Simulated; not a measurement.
Te8HPd4: several calculations on one system

## 1. Relaxation

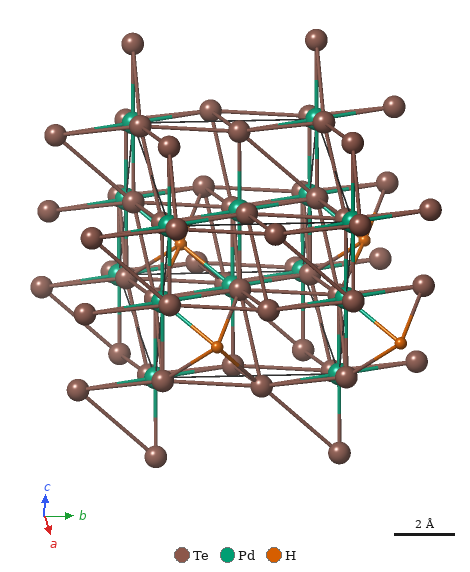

A defect cell of composition Te$_{8}$HPd$_{4}$, before the relaxation. Style: ball-and-stick. Shown: the cell of the calculation, from a free direction.

It is an interstitial H in P-3m1 Te2Pd. The run prepares the start of a later molecular dynamics calculation, from a guessed geometry.

All numbers below come from an electronic-structure code, DFT PBEsol, scalar-relativistic, plane waves, PAW.

Input
```yaml
crystal:
  lattice:
    - [-2.012, 3.484886, 5.113]
    - [4.024, 0.0, 5.113]
    - [4.024, 6.969772, 0.0]
  atoms:
    - { symbol: Te, position: [0.2998067, 0.9664733, 0.18343] }
    - { symbol: Te, position: [0.2001933, 0.5335267, 0.06657] }
    - { symbol: Pd, position: [0.0, 0.0, 0.0] }
    - { symbol: Te, position: [0.2998067, 0.9664733, 0.68343] }
    - { symbol: Te, position: [0.2001933, 0.5335267, 0.56657] }
    - { symbol: Pd, position: [0.0, 0.0, 0.5] }
    - { symbol: Te, position: [0.7998067, 0.4664733, 0.43343] }
    - { symbol: Te, position: [0.7001933, 0.0335267, 0.31657] }
    - { symbol: Pd, position: [0.5, 0.5, 0.25] }
    - { symbol: Te, position: [0.7998067, 0.4664733, 0.93343] }
    - { symbol: Te, position: [0.7001933, 0.0335267, 0.81657] }
    - { symbol: Pd, position: [0.5, 0.5, 0.75] }
    - { symbol: H, position: [0.2523275, 0.2584471, 0.3659328] }
basis:
  ecutwfc: 420.0
kpoints:
  mp_grid: { grid: [3, 3, 2] }
hamiltonian:
  xc: pbesol
scf:
  occupations: { method: fermi_dirac, width: 0.05 }
  lower_state_search: "off"
relax:
  f_tol: 0.08
  max_steps: 25
  adjacent_minimum: "off"
```

Launched with:
```bash
dft run input.yaml --threads 4 --pin off --max-ram 10240MiB --backend cpu --events-out ev --progress --plain --runs-dir out
```

Question: Predict the outcome.

Answer: After 13 geometry steps the energy has fallen by 0.847 eV per cell of the calculation. The largest force component left free by the constraints goes from 0.18 to 0.031 eV/Å. H13 moves most: 1.24 Å roughly along [1 3 0]. By element the largest moves are H 1.24 Å, Te 0.33 Å, Pd 0.17 Å. The cell doesn't change. Near-neighbour distances that change, for instance: Te1–H13 2.609 → 3.879 Å, Pd6–H13 2.612 → 3.769 Å, Pd9–H13 2.502 → 1.664 Å, Te5–H13 2.619 → 1.887 Å. Among the angles between lasting bonds that change: Te10–Te5–Pd12 93.5° → 103.2°, Pd6–Te5–Te10 93.5° → 102.1°, Te2–Pd12–Te5 96.7° → 88.9°. The run took 69 s on 4 threads of Intel(R) Xeon(R) Platinum 8375C CPU @ 2.90GHz (Ice Lake), on a shared host, peak memory 1.2 GiB.

The end point in the same view:

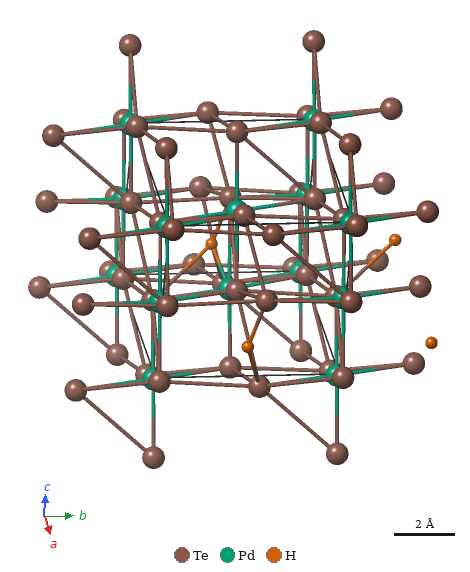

Limits of the set-up: the cell has an odd number of electrons but was run without spin polarisation; the k-point mesh may be coarse for a cell with partly filled bands; the periodic images lie only 6.5 Å apart, so the values are limited by the cell's size.

## 2. Dynamics

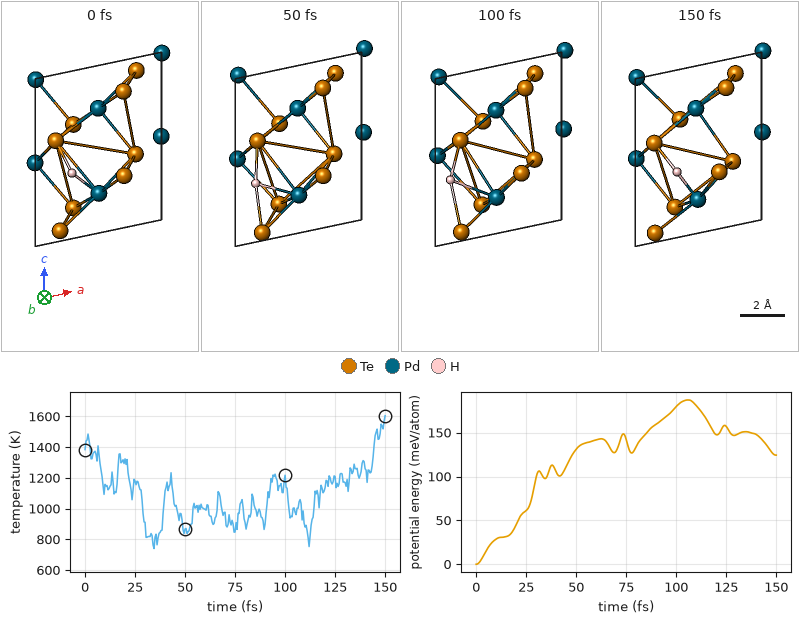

Molecular dynamics of Te2Pd with an interstitial H (13 atoms in the cell), 150 fs long. Frames and the history of the run. Style: ball-and-stick. Shown: the reduced simulation cell, along the b axis. Bonds to atoms that aren't drawn are left out. Lengths and directions refer to the drawn axes.

Theory: DFT PBEsol, scalar-relativistic, plane waves, PAW. Settings: plane-wave cutoff 420 eV; k-point mesh 3 × 3 × 2; Fermi-Dirac smearing 0.05 eV; Langevin thermostat (NVT); set temperature 1500 K; time step 0.5 fs; friction 0.01 per fs.

What do the frames and curves show?

Answer. In the second half of the run the atoms are, in the root-mean-square, this far from where they began (common drift taken out): H 0.70 Å, Te 0.29 Å, Pd 0.25 Å. The run lasts only 150 fs, too short to tell vibration from diffusion. Over the second half the temperature averages 1121 K (spread ±170 K). The potential energy in the second half lies on average 156 meV per atom above the first frame.

Limits of the set-up: the cell has an odd number of electrons but was run without spin polarisation; the k-point mesh may be coarse for a cell with partly filled bands; the periodic images lie only 6.5 Å apart, so the values are limited by the cell's size.

Cost: 17 min on 4 threads of Intel(R) Xeon(R) Platinum 8375C CPU @ 2.90GHz (Ice Lake), with other jobs on the host, peak memory 1.5 GiB.

## 3. Dynamics

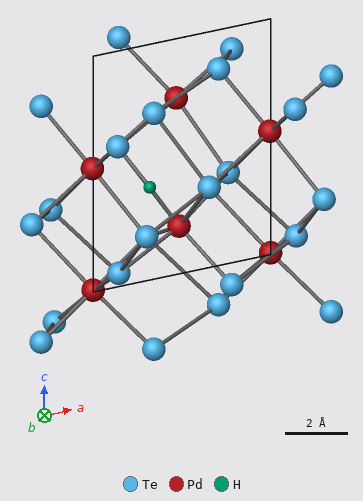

Starting frame of a dynamics run of Te2Pd with an interstitial H (13 atoms in the cell). It starts from the last geometry of an earlier run, with fresh velocities. The picture is a ball-and-stick view of the reduced simulation cell, seen along the b axis. Bonds to atoms that aren't drawn are left out. Lengths and directions refer to the drawn axes.

Computed with DFT PBEsol, scalar-relativistic, plane waves, PAW.

Input file:
```yaml
crystal:
  lattice:
    - [-2.012, 3.484886, 5.113]
    - [4.024, 0.0, 5.113]
    - [4.024, 6.969772, 0.0]
  atoms:
    - { symbol: Te, position: [0.3007609, 0.96907837, 0.18662988] }
    - { symbol: Te, position: [0.14379132, 0.53002718, 0.05656007] }
    - { symbol: Pd, position: [-0.00074637, -0.02212288, 0.00787395] }
    - { symbol: Te, position: [0.34124904, 0.96821336, 0.70340204] }
    - { symbol: Te, position: [0.13731172, 0.59545087, 0.59440485] }
    - { symbol: Pd, position: [-0.00507406, 0.02131312, 0.52432756] }
    - { symbol: Te, position: [0.76019427, 0.48077169, 0.38607442] }
    - { symbol: Te, position: [0.65306818, 0.0302793, 0.3405096] }
    - { symbol: Pd, position: [0.48313515, 0.5321057, 0.20307636] }
    - { symbol: Te, position: [0.78065607, 0.45236388, 0.90760061] }
    - { symbol: Te, position: [0.70596119, 0.04661122, 0.83407541] }
    - { symbol: Pd, position: [0.46735797, 0.49600816, 0.74919591] }
    - { symbol: H, position: [0.31832819, 0.45857971, 0.39366374] }
basis:
  ecutwfc: 420.0
kpoints:
  mp_grid: { grid: [3, 3, 2] }
hamiltonian:
  xc: pbesol
scf:
  occupations: { method: fermi_dirac, width: 0.05 }
  lower_state_search: "off"
  convergence: { dr2_threshold: 0.1 }
  max_iter: 62
md:
  timestep: 0.5
  n_steps: 200
  ensemble: nvt_langevin
  temperature: 2100.0
  initial_velocities: maxwell_boltzmann
  seed: 442081
  friction: 0.02
```

Command:
```bash
dft run input.yaml --threads 4 --pin off --max-ram 10240MiB --backend cpu --events-out ev --progress --plain --runs-dir out
```

### What does the trajectory do?

Over the second half the temperature averages 1731 K (spread ±195 K). The potential energy in the second half lies on average 88.1 meV per atom above the first frame. In the second half of the run the atoms are, in the root-mean-square, this far from where they began (common drift taken out): H 0.79 Å, Pd 0.36 Å, Te 0.25 Å. The run lasts only 100 fs, too short to tell vibration from diffusion. Bond changes: 2 H–Te bonds form between 24 fs and 42 fs; 2 H–Te bonds break between 30 fs and 46 fs. The self-consistency threshold is loose, so the forces are noisy.

Along the run (each row but the first and the last is the mean over the interval that it begins):

| time (fs) | potential energy (meV/atom) | T (K) |
| --- | --- | --- |
| 0.0 | 0.0 | 1938 |
| 10.0 | 26.8 | 1684 |
| 20.0 | 14.8 | 1909 |
| 30.0 | 36.1 | 1596 |
| 40.0 | 43.8 | 1754 |
| 50.0 | 59.5 | 1820 |
| 60.0 | 99.1 | 1448 |
| 70.0 | 101.1 | 1743 |
| 80.0 | 96.7 | 1814 |
| 90.0 | 84.7 | 1836 |
| 100.0 | 78.9 | 1634 |

The paths of the atoms:

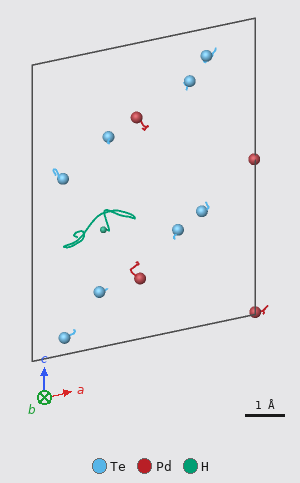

Limits of the set-up: the cell has an odd number of electrons but was run without spin polarisation; the k-point mesh may be coarse for a cell with partly filled bands; the periodic images lie only 6.5 Å apart, so the values are limited by the cell's size.
